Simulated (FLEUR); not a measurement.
## Bi: 5 runs along one coordinate

System: Bi (P2/m, 2 atoms in the cell).
Method: Kohn-Sham DFT of a periodic cell, SCAN, all-electron, no spin polarisation (FLEUR MaX-R8.1 (later development tree)).

The 5 runs differ only in the geometry, by an even scaling of the cell at fixed fractional positions. The structure derives from a Materials Project entry.

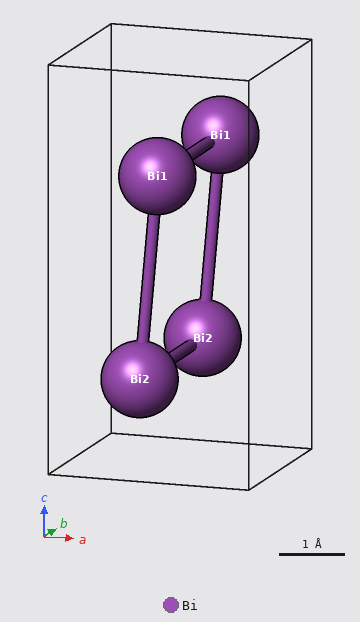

Figure 1. The structure of run 3 (ball-and-stick view of the cell of the calculation, seen slightly off an axis; atoms are numbered from 1 in the order of the input).

## Input of run 3
```
<?xml version="1.0" encoding="UTF-8" standalone="no"?>
<fleurInput fleurInputVersion="0.39">
   <comment>
      Bi                                                                                                  
   </comment>
   <calculationSetup>
      <cutoffs Kmax="4.1" Gmax="12.7" GmaxXC="12.7" numbands="0"/>
      <scfLoop itmax="80" minDistance="0.0001" maxIterBroyd="30" imix="Anderson" alpha="0.05" precondParam="0.0" spinf="2.0" sdNocoIR="T"/>
      <coreElectrons ctail="F" frcor="F" kcrel="0" coretail_lmax="0"/>
      <xcFunctional name="LibXC" relativisticCorrections="F">
         <LibXCName exchange="mgga_x_scan" correlation="mgga_c_scan"/>
         <AuxGGA exchange="117" correlation="130"/>
      </xcFunctional>
      <magnetism jspins="1"/>
      <soc l_soc="F" theta="0.0" phi="0.0" spav="F"/>
      <expertModes spex="0" secvar="F"/>
      <geometryOptimization l_f="F" forcealpha="1.0" forcemix="BFGS" epsdisp="0.00001" epsforce="0.00001"/>
      <ldaU l_linMix="F" mixParam="0.05" spinf="1.0"/>
   </calculationSetup>
   <cell>
      <bzIntegration valenceElectrons="42.0" mode="hist" fermiSmearingEnergy="0.00183747">
         <kPointListSelection listName="default-1"/>
         <!-- k-points included here -->
         <xi:include xmlns:xi="http://www.w3.org/2001/XInclude" href="kpts.xml"> </xi:include>
      </bzIntegration>
      <!-- symmetry operations included here -->
      <xi:include xmlns:xi="http://www.w3.org/2001/XInclude" href="sym.xml"> </xi:include>
      <bulkLattice scale="1.0">
         <bravaisMatrix>
            <row-1>    6.1196441933502763     0.0000000000000000     0.0000000000000000</row-1>
            <row-2>    0.0000000000000000     6.0880235459470775     0.0000000000000000</row-2>
            <row-3>   -0.1520376872647498     0.0000000000000000    12.1771849870785758</row-3>
         </bravaisMatrix>
      </bulkLattice>
   </cell>
   <atomSpecies>
      <species name="Bismuth (Bi)" element="Bi" atomicNumber="83">
         <mtSphere radius="2.66" gridPoints="879" logIncrement="0.015"/>
         <atomicCutoffs lmax="10" lnonsphr="10"/>
         <electronConfig flipSpins="F">
            <coreConfig>(1s1/2) (2s1/2) (2p1/2) (2p3/2) (3s1/2) (3p1/2) (3p3/2) (4s1/2) (3d3/2) (3d5/2) (4p1/2) (4p3/2) (5s1/2) (4d3/2) (4d5/2) (4f5/2) (4f7/2)</coreConfig>
            <valenceConfig>(5p1/2) (5p3/2) (6s1/2) (5d3/2) (5d5/2) (6p1/2) (6p3/2)</valenceConfig>
            <stateOccupation state="(6p1/2)" spinUp="0.500000" spinDown="0.500000"/>
            <stateOccupation state="(6p3/2)" spinUp="1.000000" spinDown="1.000000"/>
         </electronConfig>
         <energyParameters s="6" p="6" d="5" f="5"/>
         <lo type="SCLO" l="1" n="5" eDeriv="0"/>
         <lo type="SCLO" l="1" n="5" eDeriv="1"/>
         <lo type="SCLO" l="0" n="6" eDeriv="2"/>
         <lo type="SCLO" l="2" n="5" eDeriv="2"/>
         <lo type="SCLO" l="3" n="5" eDeriv="2"/>
      </species>
   </atomSpecies>
   <atomGroups>
      <atomGroup species="Bismuth (Bi)">
         <relPos label="                   1">-.4557527500 .0000000000 -.2504221100</relPos>
         <relPos label="                   2">.4557527500 .0000000000 .2504221100</relPos>
         <force calculate="T" relaxXYZ="TTT"/>
      </atomGroup>
   </atomGroups>
   <output dos="F" band="F" slice="F">
      <checks vchk="F" cdinf="F"/>
      <bandDOS minEnergy="-.5*Htr" maxEnergy="0.5*Htr" sigma="0.015" storeEVData="T"/>
      <vacuumDOS vacdos="F" integ="F" star="F" nstars="0" locx1="0.0" locy1="0.0" locx2="0.0" locy2="0.0" nstm="0" tworkf="0.0"/>
      <unfoldingBand unfoldBand="F" supercellX="1" supercellY="1" supercellZ="1"/>
      <plotting iplot="0" polar="F">
         <plot TwoD="T" vec1="  1.0  0.0  0.0" vec2="  0.0  1.0  0.0" vec3="  0.0  0.0  1.0" zero="  0.0  0.0  0.0" file="plot"/>
      </plotting>
      <chargeDensitySlicing numkpt="0" minEigenval="0.0" maxEigenval="0.0" nnne="0" pallst="F"/>
      <specialOutput eonly="F"/>
      <moessbauerParams electricFieldGradient="T" isomerShift="T" coreHyperfine="T" valenceHyperfine="T"/>
      <magneticCircularDichroism mcd="F" energyLo="-10.0" energyUp="0.0"/>
   </output>
  <!-- We include the file relax.xml here to enable relaxations (see documentation) -->
  <xi:include xmlns:xi="http://www.w3.org/2001/XInclude" href="relax.xml"> <xi:fallback/> </xi:include>
</fleurInput>
```

Run 2 has the same physical settings and fractional positions; its lattice vectors (Å) are:
```
   3.194609    0.000000    0.000000
   0.000000    3.178102    0.000000
  -0.079368    0.000000    6.356799
```

## Results, with one run withheld

| run | volume per atom (Å³) | free energy per atom, from the lowest run given (meV) |
| --- | --- | --- |
| 1 | 31.597 | 27.11 |
| 2 | 32.270 | ? |
| 3 | 33.614 | 0.00 |
| 4 | 34.959 | 5.88 |
| 5 | 35.631 | 14.51 |

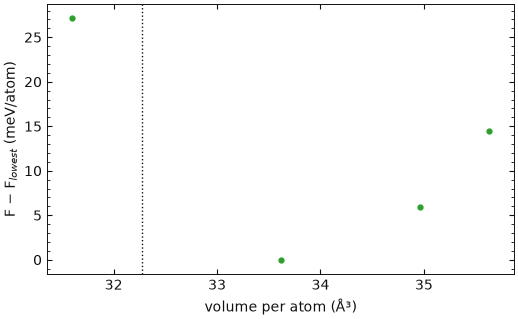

Figure 2. Free energy per atom of the runs given; the dotted line marks run 2.

Fit the runs given and predict run 2.

A quadratic polynomial in V^(−2/3) (the Birch–Murnaghan form), fitted to the 4 runs given, misses them by at most 0.06 meV per atom. With x = V^(−2/3) − 0.09549 Å⁻², it reads F = −0.16355 − 344.53 x + 1.3843e+06 x² (meV per atom). At run 2 it gives 12.64 meV per atom, and the run itself gives 12.53. The fit has its minimum at 33.823 Å³ per atom, where V d²F/dV² gives 53.3 GPa. Cell shape and fractional positions are held, so this is the stiffness under even scaling; the relaxed bulk modulus wasn't computed.

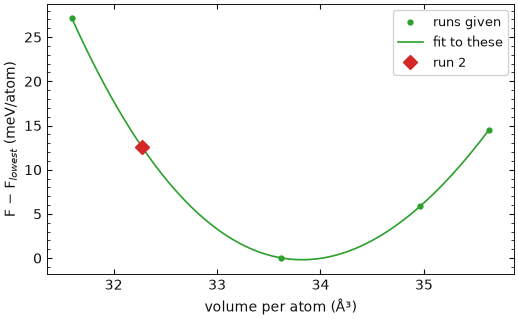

Figure 3. The fit and the withheld run.

## End of the output (run 2)
```
[...]
The functional 'Perdew, Burke & Ernzerhof' is a correlation functional, it belongs to the 'GGA' family and is defined in the reference(s):
[1] J. P. Perdew, K. Burke, and M. Ernzerhof.,  Phys. Rev. Lett. 77, 3865 (1996)
[2] J. P. Perdew, K. Burke, and M. Ernzerhof.,  Phys. Rev. Lett. 78, 1396 (1997)
 Using same functional for VXC and EXC

 Iteration:    13   Distance:       0.00038460 me/bohr^3
The functional 'Hammer, Hansen, and Norskov' is an exchange functional, it belongs to the 'GGA' family and is defined in the reference(s):
[1] B. Hammer, L. B. Hansen, and J. K. Nørskov.,  Phys. Rev. B 59, 7413 (1999)
The functional 'Perdew, Burke & Ernzerhof' is a correlation functional, it belongs to the 'GGA' family and is defined in the reference(s):
[1] J. P. Perdew, K. Burke, and M. Ernzerhof.,  Phys. Rev. Lett. 77, 3865 (1996)
[2] J. P. Perdew, K. Burke, and M. Ernzerhof.,  Phys. Rev. Lett. 78, 1396 (1997)
 Using same functional for VXC and EXC

 Iteration:    14   Distance:       0.00017061 me/bohr^3
The functional 'Hammer, Hansen, and Norskov' is an exchange functional, it belongs to the 'GGA' family and is defined in the reference(s):
[1] B. Hammer, L. B. Hansen, and J. K. Nørskov.,  Phys. Rev. B 59, 7413 (1999)
The functional 'Perdew, Burke & Ernzerhof' is a correlation functional, it belongs to the 'GGA' family and is defined in the reference(s):
[1] J. P. Perdew, K. Burke, and M. Ernzerhof.,  Phys. Rev. Lett. 77, 3865 (1996)
[2] J. P. Perdew, K. Burke, and M. Ernzerhof.,  Phys. Rev. Lett. 78, 1396 (1997)
 Using same functional for VXC and EXC

 Iteration:    15   Distance:       0.00014356 me/bohr^3
The functional 'Hammer, Hansen, and Norskov' is an exchange functional, it belongs to the 'GGA' family and is defined in the reference(s):
[1] B. Hammer, L. B. Hansen, and J. K. Nørskov.,  Phys. Rev. B 59, 7413 (1999)
The functional 'Perdew, Burke & Ernzerhof' is a correlation functional, it belongs to the 'GGA' family and is defined in the reference(s):
[1] J. P. Perdew, K. Burke, and M. Ernzerhof.,  Phys. Rev. Lett. 77, 3865 (1996)
[2] J. P. Perdew, K. Burke, and M. Ernzerhof.,  Phys. Rev. Lett. 78, 1396 (1997)
 Using same functional for VXC and EXC

 Iteration:    16   Distance:       0.00003943 me/bohr^3

 ********************************************************************
 Run finished successfully
 Stop message:
   all done
 ********************************************************************
```

Notes: Spin–orbit coupling is left out, which matters for Bi.

Wall time of the runs with 2 atoms in the input: SCAN equation of state (4 runs), 3.1 to 3.9 min each; SCAN band structure, 3.5 min. They ran on one thread of Arm Neoverse V2. Launch command of the longest: `inpgen -f crystal.txt -profile fastHighL; fleur_MPI`. Each time covers all that its run computed. The hosts were shared with other jobs, which can slow a run.
